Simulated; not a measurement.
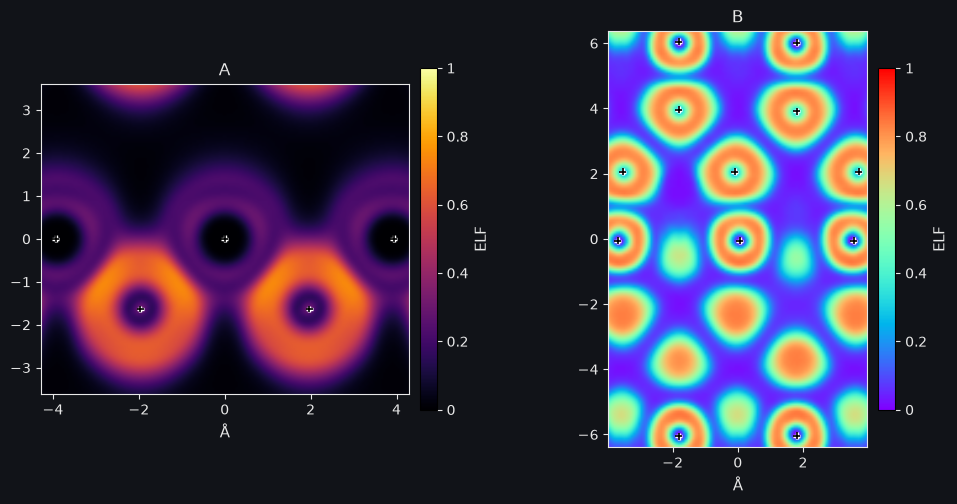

The ELF of 2 systems, each on a plane through atoms (crosses mark nuclei in the plane).

All numbers below come from DFT PBE, scalar-relativistic, plane waves, PAW.

System 1: InAs, the (010) plane of the conventional cell. Space group I-4m2; changed on purpose from its base cell (strain -0.080 along x and y, +0.080 along z, atoms carried along); computed pressure about 10 GPa in this cell.

```
In As
1.0
     2.78208    2.78208    0.00000
    -2.78208    2.78208    0.00000
     0.00000    0.00000    6.53184
In As
2 2
Direct
  0.00000 0.00000 0.00000
  0.50000 0.50000 0.50000
  0.00000 0.50000 0.25000
  0.50000 0.00000 0.75000
```

System 2: LiZr8O16 (cell with a defect), the (011) plane of the calculation cell. The program warned that a starting moment wasn't kept; spin-polarised, but the moments vanished.

Which map belongs to which system?

Answer. Panel A is system 1, InAs: the plane holds In and As. In–As (2.56 Å): the ELF is about 0.55 at the midpoint. Panel B is system 2, LiZr8O16: the plane holds Zr and O. Zr–O (2.09 Å): the ELF peaks at about 0.85 in the valence shell of O, 0.6 Å from its nucleus, and drops to about 0.25 between the two atoms (no localised pair shows between them).

Wall times: PBE single point (2 atoms), 12 s on one thread of Intel Xeon 6975P-C (Granite Rapids); PBE relaxation (25 atoms), 1.8 min on 4 threads of Arm Neoverse V2. Launch command of the longer: `dft run input.yaml --threads 4 --pin off --max-ram 8192MiB --backend cpu --events-out ev --progress --plain --runs-dir out`. This isn't a like-for-like benchmark. The hosts were shared, and the program was a development build.
